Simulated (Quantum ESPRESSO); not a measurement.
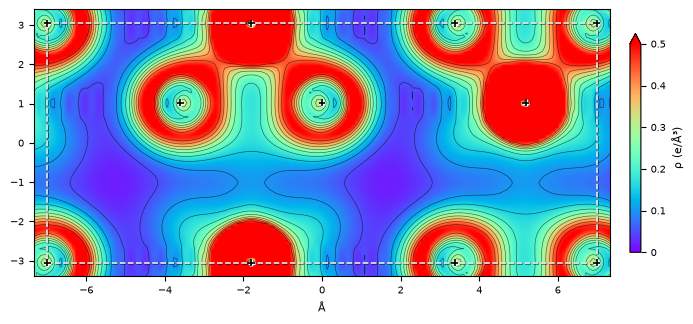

The valence pseudo-density on a plane through atoms (crosses mark nuclei in the plane).

These are results of Kohn-Sham DFT of a periodic cell, PBEsol, GBRV 1.5 PBEsol (Quantum ESPRESSO 7.5), not measurements.

Candidates:
A. Te2Mo, a = 3.52 Å, b = 3.52 Å, c = 13.97 Å, α = 90.00°, β = 90.00°, γ = 120.00°. Space group P6₃/mmc.
B. LiBr, a = 5.50 Å, b = 5.50 Å, c = 5.50 Å, α = 90.00°, β = 90.00°, γ = 90.00°. Space group Fm-3m.
C. BaS, a = 6.39 Å, b = 6.39 Å, c = 6.39 Å, α = 90.00°, β = 90.00°, γ = 90.00°. Space group Fm-3m.

### Which candidate gave the map?

Candidate A: Te2Mo on the (110) plane of the conventional cell, which holds Te and Mo. Te–Mo (2.72 Å): ρ is about 0.44 e/Å³ halfway.

Time and hardware: 3 timed runs behind this (PBEsol single point; inputs of 2 to 6 atoms) took 8 to 68 s of wall time each, on 2 MPI ranks of Arm Neoverse V1 or Arm Neoverse V2. The hosts were shared, so the times are rough.
